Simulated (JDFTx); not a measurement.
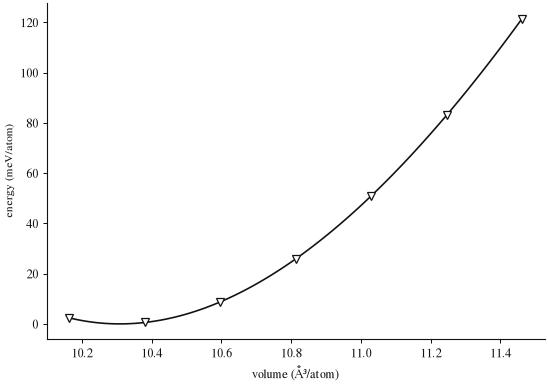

The plot gives the computed energy against volume.

Calculation (JDFTx 1.7.0 (patched build)): plane-wave DFT, no spin polarisation; energies at scaled volumes of the given cell, shape and fractions fixed, counted from the fit's minimum, third-order Birch-Murnaghan fit. Level: r2SCAN.

For which of these solids was it computed?
A. KCl, Fm-3m (No. 225)
B. InP, F-43m (No. 216)
C. TaN, Fm-3m (No. 225)

Answer. C, TaN: energy from 1 meV/atom to 121 meV/atom, V0 10.31 Å³/atom, B0 367 GPa. The others give: KCl, energy from 0.01 meV/atom to 6.90 meV/atom, V0 31.07 Å³/atom, B0 19.2 GPa; InP, energy from 0.08 meV/atom to 24.99 meV/atom, V0 25.27 Å³/atom, B0 68.3 GPa.

For InP, limits of the calculation: metagga forces on grid.

For KCl, limits of the calculation: metagga forces on grid.

For TaN, limits of the calculation: metagga forces on grid.
